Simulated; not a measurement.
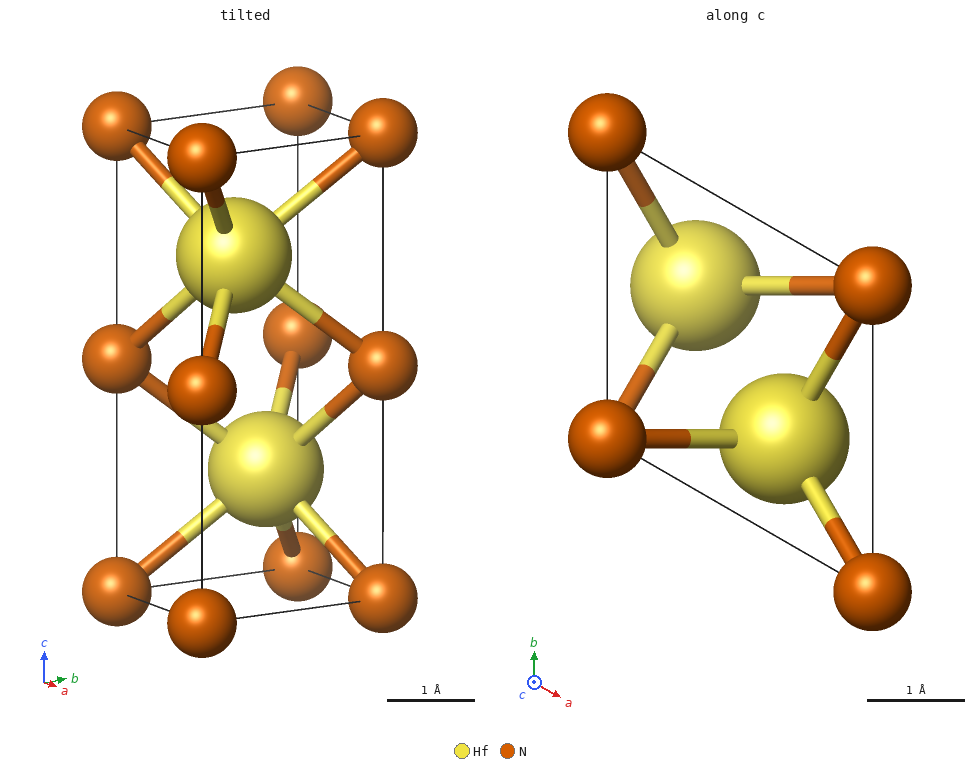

The figure gives a ball-and-stick picture of the atoms, viewed slightly off an axis and along the c axis. The edges of the conventional unit cell are marked. Cell: a = 3.16 Å, b = 3.16 Å, c = 5.45 Å, α = 90.00°, β = 90.00°, γ = 120.00°.

The initial geometry was a structure listed in the Materials Project. Earlier steps of the study, as a rule a relaxation of our own, may have changed the cell and positions, so they can lie some per cent off the listed ones. It was run through an electronic-structure code as a DFT input.

### Describe the arrangement of the atoms.

The formula is HfN. It belongs to space group P6_3/mmc (No. 194) and has a primitive hexagonal lattice. The arrangement is known as anti-NiAs type. Content of the cell: 2 Hf, 2 N (Z = 2). Numbers of contacts at bonding distance: Hf 12 and N 6. Some metal-metal contacts may not be counted.

Method used: unnamed code, DFT PBE, scalar-relativistic, plane waves, PAW. It ran with a kinetic-energy cutoff of 420 eV, 18×18×8 k-points, Gaussian smearing of 0.1 eV, no spin polarisation.

### Is it a metal or an insulator at this level of theory?

No gap: in this calculation bands cross the Fermi level.

### How are the electrons shared out in a Bader analysis?

Hf +1.85 e; N -1.85 e.

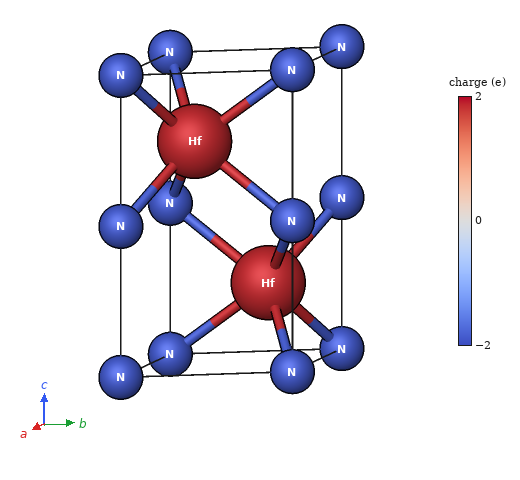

The atoms coloured by those charges. The run's cell of 4 atoms is drawn.

### Can this geometry be taken as optimised?

Yes. All forces vanish to within 0.01 eV/Å. The pressure is 0.0 GPa, close to zero.

Time and hardware: the PBE single point behind this (4 atoms in its input) took 69 s on one thread of Arm Neoverse V1, with a peak memory of 0.61 GiB. Launch command: `dft run input.yaml --threads 1 --pin off --max-ram 2560MiB --backend cpu --events-out ev --progress --plain --runs-dir out`. The host was shared, and the program was a development build.
